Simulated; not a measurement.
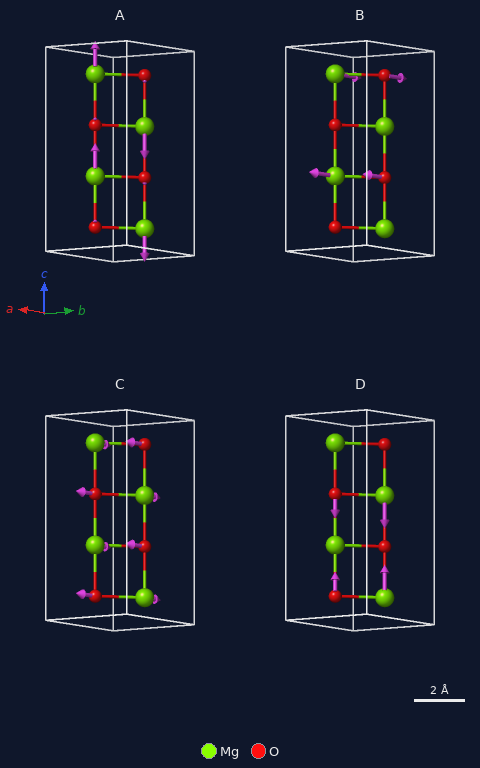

Four modes of a crystal of MgO at the zone centre of a doubled cell, in no order (one member of each degenerate set). Displacements are drawn as pink arrows; their common scale and sign are arbitrary. Style: ball-and-stick. Shown: the cell of the calculation, from a free direction.

The calculation used an electronic-structure code, DFT PBEsol, scalar-relativistic, plane waves, PAW. Settings: plane-wave cutoff 420 eV; k-point mesh 6 × 6 × 4; occupations gaussian; smearing width 0.05 eV; no spin polarisation.

Frequencies are those without the non-analytic (LO–TO) term.

> Order them from the lowest to the highest frequency (imaginary ones first).

B (212 cm⁻¹), D (326 cm⁻¹), A (405 cm⁻¹), C (491 cm⁻¹). B, 4-fold: All motion is along a of the drawn cell; atoms of one kind move against one another, with no net shift of any sublattice; it mainly bends the Mg–O bonds; the kinetic energy is shared as Mg 66 %, O 34 %. D, doubly degenerate: All motion is along c of the drawn cell; atoms of one kind move against one another, with no net shift of any sublattice; of the bonds it mainly stretches Mg–O, some lengthening while others shorten; the kinetic energy is shared as Mg 73 %, O 27 %. A, non-degenerate: All motion is along c of the drawn cell; atoms of one kind move against one another, with no net shift of any sublattice; it stretches the Mg–O bonds (2.10 Å); the kinetic energy is shared as Mg 99 %, O 1 %. C, doubly degenerate: The O sublattice moves against the Mg sublattice, along a of the drawn cell; it stretches the shortest Mg–O bonds (2.02 Å); the kinetic energy is shared as O 60 %, Mg 40 %.

Run time: the PBEsol phonon run behind this took 22 s (wall time) on 2 threads of Arm Neoverse V2, with a peak memory of 0.47 GiB. The command was `dft run input.yaml --threads 2 --pin off --max-ram 5120MiB --backend cpu --events-out ev --progress --plain --runs-dir out`. The host was shared with other jobs. The program was a development build.
